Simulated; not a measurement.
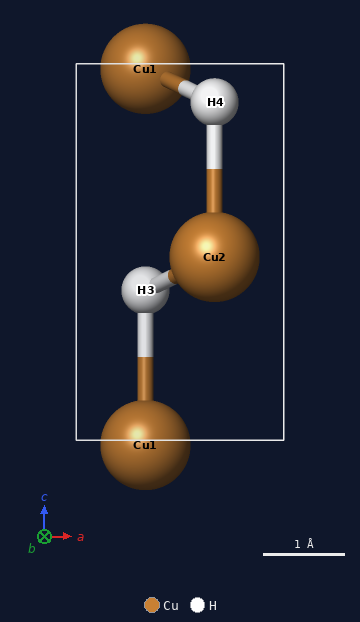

Figure 1. The structure as given in the input (ball-and-stick view of the cell of the calculation, along the b axis; atoms are numbered from 1 in the order of the input). Near neighbours in the crystal (not all of them lie inside the picture): Cu has 4 H at 1.77 to 1.93 Å; H has 4 Cu at 1.77 to 1.93 Å.

**Run report: CuH, single-point calculation**

- system: CuH (P6₃mc, 4 atoms in the cell)
- method: DFT PBE, scalar-relativistic, plane waves, PAW, no spin polarisation

The structure derives from an entry of the Crystallography Open Database. It belongs to a series of runs on one base structure; here: a random strain and shift of atoms within the space group. Figures and captions count atoms from 1; the log counts them from 0 in places.

Input
```yaml
crystal:
  lattice:
    - [2.9861539326, 0.0, 0.0]
    - [-1.4930769663, 2.5860851652, 0.0]
    - [0.0, 0.0, 4.6933608]
  atoms:
    - { symbol: Cu, position: [0.3333333333, 0.6666666667, -0.0130039012] }
    - { symbol: Cu, position: [0.6666666667, 0.3333333333, 0.4869960988] }
    - { symbol: H, position: [0.3333333333, 0.6666666667, 0.3980039012] }
    - { symbol: H, position: [0.6666666667, 0.3333333333, 0.8980039012] }
basis:
  ecutwfc: 420
kpoints:
  mp_grid: { grid: [15, 15, 8] }
hamiltonian:
  xc: pbe
scf:
  occupations: { method: gaussian, width: 0.05 }
output:
  forces: true
  stress: true
  eigenvalues: true
```

Hardware: 1 thread of an x86-64 CPU, shared host.

Launch command:
```bash
dft run input.yaml --threads 1 --pin off --max-ram 1331MiB --backend cpu --events-out ev --progress --plain --runs-dir out
```

Log
```
Engine: dft, x86_64-unknown-linux-gnu
Pseudopotentials: kind: paw
Pseudopotential: Cu, paw, valence charge 19, recommended cutoff 420 eV (normal), Cu.paw
Pseudopotential: H, paw, valence charge 1, recommended cutoff 420 eV (normal), H.paw
Functional definition: PBE
  parameter kappa = 0.804
  parameter beta = 0.06672455060314922
  exchange = pbe_x(kappa = kappa, mu = beta*pi^2/3)
  correlation = pbe_c(beta = beta)
Crystal: 4 atoms, lattice volume = 36.244 Å³
Basis set: ecut = 420 eV, 687 PW (Γ), exchange–correlation on 40×40×64 points (8 copies of the dense FFT grid, shifted against one another)
Bands: 24, of which v1, the nominal top of the filled ones, is band 20 counted from 1 (19 counted from 0)
Symmetry: 12 space group operations
Space group: P63mc (ITA 186), of the structure as read, at distance tolerance 3.3e-5 Å
k-points: 135 of 1800 (time reversal used)
Non-local potential: Cu, projectors of the file, l = 0: 3, l = 1: 2, l = 2: 3, l = 3: 1
Non-local potential: H, projectors of the file, l = 0: 2, l = 1: 1
PAW form: soft (Blöchl's): semilocal exchange-correlation on the pseudo side does not see the compensation charge
PAW one-centre angular grid: Cu, 590 points (default); XC on 64 Gauss nodes
PAW one-centre angular grid: H, 110 points (default); XC on 64 Gauss nodes
Initial density: superposition of atomic densities (neutral atoms: chi_scale 0, normalization atom), corrected by the library's trained network
Initial wavefunctions: pseudopotential atomic-orbital guess
Functional: x = pbe(κ = 0.804, μ = 0.2195149727645171), c = pbe(β = 0.06672455060314922)
SCF iter   1: F=—  HF=-13281.391001 eV  |F-HF|=—  |Δ(HF+E_count)|=         —  Δρ=1.44e-3  dr2=3.99e-4  ethr=1.77e-3  ⟨swp⟩=5.2  Hψ=11853  notcnv=0
preconditioner: auto → none  [insulator: Δε(μ)=0.465 eV  Ē_g=8.661 eV  σ=0.050 eV  W_gap=1.00  n_scr=10 (ndim 8)  ℏωp=30.2 eV  f_vac=0.000  D(μ)=0.00/eV (n_scr^D=0)  ε∞_Penn≈13.2]
SCF iter   2: F=—  HF=-13281.391086 eV  |F-HF|=—  |Δ(HF+E_count)|=   8.53e-5  Δρ=4.74e-4  dr2=3.62e-5  ethr=9.97e-7  ⟨swp⟩=2.6  Hψ=7545  notcnv=0
SCF iter   3: F=—  HF=-13281.391173 eV  |F-HF|=—  |Δ(HF+E_count)|=   8.72e-5  Δρ=3.00e-4  dr2=1.37e-5  ethr=9.06e-8  ⟨swp⟩=2.0  Hψ=4862  notcnv=0
iter 4 did not close the SCF: its close was put off for the readings that it lacked (scf_convergence_deferred on its scf_iter line)
SCF iter   4: F=-13281.391196 eV  HF=-13281.391196 eV  |F-HF|=1.79e-8  |Δ(HF+E_count)|=   2.28e-5  Δρ=2.14e-5  dr2=8.87e-8  ethr=3.42e-8  ⟨swp⟩=2.0  Hψ=4779  notcnv=0
iter 5 did not close the SCF: its close was put off for the readings that it lacked (scf_convergence_deferred on its scf_iter line)
SCF iter   5: F=-13281.391196 eV  HF=-13281.391196 eV  |F-HF|=7.95e-9  |Δ(HF+E_count)|=   4.97e-9  Δρ=5.57e-6  dr2=3.61e-9  ethr=2.22e-10  ⟨swp⟩=2.1  Hψ=4664  notcnv=0
SCF iter   6: F=-13281.391196 eV  HF=-13281.391196 eV  |F-HF|=6.37e-11  |Δ(HF+E_count)|=   8.86e-9  Δρ=6.16e-7  dr2=4.44e-11  ethr=9.03e-12  ⟨swp⟩=2.2  Hψ=9694  notcnv=0
SCF 1 converged in 6 iterations: F = -13281.391196 eV  dr2 = 4.44e-11
  greatest PAW one-centre occupation: 1.000 electrons in one spin orbital (limit 2), on the Cu atom at site 1 (counted from 0), in its partial waves of l = 0
```

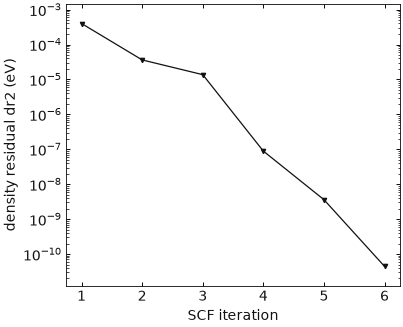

Figure 2. Convergence of the self-consistent field: density residual dr2 against the SCF iteration. The residual falls at every step.

```
SCF converged after 6 iterations
Free energy (F): -13281.391196 eV
Harris-Foulkes:  -13281.391196 eV  (|F-HF|=6.37e-11)
Internal energy: -13281.391196 eV  (E = F + TS)
E sigma→0 (E₀):  -13281.391196 eV
Fermi energy:    11.160803 eV
--- Per-component energies (eV) ---
  E_band       = -929.522163
  E_kinetic    = 623.471065
  E_local      = -9496.703954  (includes V_loc(G=0)·N_el)
  E_nonlocal   = 796.653214
  E_hartree    = 4162.447787
  E_xc         = -193.713365
  E_vxc        = -249.896354  (∫ρ·V_xc dr)
  E_paw        = -3339.175025  (= ΣΔE_a)
  E_vpaw       = -927.939965  (= ΣTr[D̂ρ^β])
  E_aug_tail   = -0.001809  (compensation charges beyond the density's cutoff)
  E_ewald      = -5834.369109
  E_smearing   = -0.000000  (= −TS)
  E_closure    = -0.000000  (closes the sum)
  Σ components = -13281.391196   (vs F -13281.391196, Δ=0.00e0)
--- Forces (eV/Å), atoms counted from 1 ---
  atom   1  Cu    -0.00000000     0.00000000     0.17072425
  atom   2  Cu    -0.00000000    -0.00000000     0.17072425
  atom   3  H     -0.00000000     0.00000000    -0.17072213
  atom   4  H      0.00000000    -0.00000000    -0.17072213
  max |Σ_I F_I| component: 4.25e-6 eV/Å
--- Stress (GPa, compression-positive) ---
       -9.351170       0.000000       0.000000
        0.000000      -9.351170       0.000000
        0.000000       0.000000      -9.074142
  P = ⅓ Tr σ = -9.2588 GPa (-92.588 kbar)
--- Band table (eV; the first three rows and the last of 135) ---
  k-point 0: bands = ["-101.5411", "-101.5393", "-58.9344", "-58.9344", "-58.9305", "-58.9305", "-58.9236", "-58.9022", "0.6963", "4.0844", "8.0201", "8.0201", "8.1072", "8.1393", "8.1393", "8.3479", "8.3479", "8.8269", "8.8269", "8.9353", "11.3875", "19.8342", "21.9671", "24.2766"]
  k-point 1: bands = ["-101.5411", "-101.5394", "-58.9343", "-58.9343", "-58.9307", "-58.9307", "-58.9228", "-58.9031", "0.7944", "3.9233", "8.0026", "8.0026", "8.0799", "8.1221", "8.1221", "8.3883", "8.3883", "8.5793", "8.8215", "8.8215", "12.0987", "19.6958", "21.9845", "24.3932"]
  k-point 2: bands = ["-101.5409", "-101.5395", "-58.9338", "-58.9338", "-58.9311", "-58.9311", "-58.9204", "-58.9054", "1.0840", "3.4697", "7.9752", "7.9752", "8.0069", "8.0786", "8.0786", "8.1159", "8.4810", "8.4810", "8.8008", "8.8008", "13.5772", "19.2455", "22.0615", "24.7382"]
  k-point 134: bands = ["-101.5393", "-101.5393", "-58.9430", "-58.9430", "-58.9410", "-58.9410", "-58.9102", "-58.9102", "4.9148", "4.9148", "7.5938", "7.5938", "7.7248", "7.7248", "8.4050", "8.4050", "8.7871", "8.7871", "10.3914", "10.3914", "13.4308", "13.4308", "13.9505", "13.9505"]
```

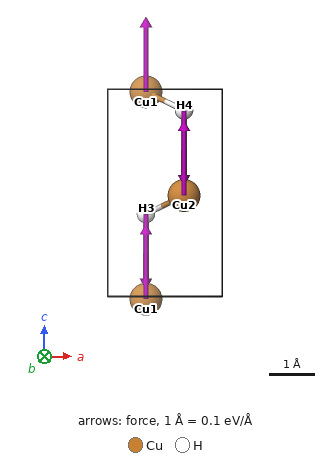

Figure 3. Forces on the atoms as pink arrows (ball-and-stick view of the cell of the calculation, along the b axis; atoms are numbered from 1 in the order of the input). The largest act on Cu1, Cu2 (0.17 eV/Å); H3, H4 (0.17 eV/Å). The geometry is not a stationary point of this energy.

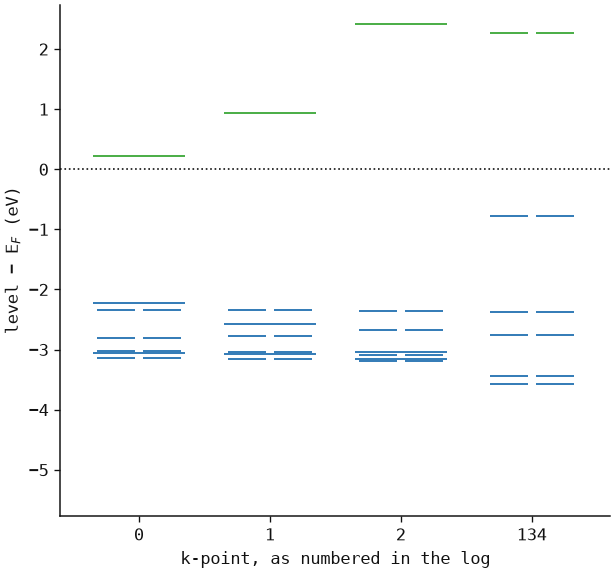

Figure 4. Kohn–Sham levels near the Fermi level (dotted) at the few k-points that the log prints; levels within 0.02 eV of each other stand side by side. Among these points the highest filled and lowest empty levels are 1.00 eV apart; the gap on the full mesh, 0.47 eV, has an edge at a point that isn't printed.

Key numbers

| quantity | value |
| --- | --- |
| outcome | converged |
| space group (tolerance 0.01 Å) | P6₃mc (186) |
| electrons treated | 40 |
| free energy | −13281.3912 eV |
| Fermi energy | 11.161 eV |
| gap on the k-point mesh | 0.47 eV |
| pressure | −9.26 GPa |
| largest force (length of the vector) | 0.171 eV/Å |
| wall time | 19 s |
| peak memory | 0.41 GiB |

The cell is under a tension of 9.3 GPa at this level, so it is not at its equilibrium volume.
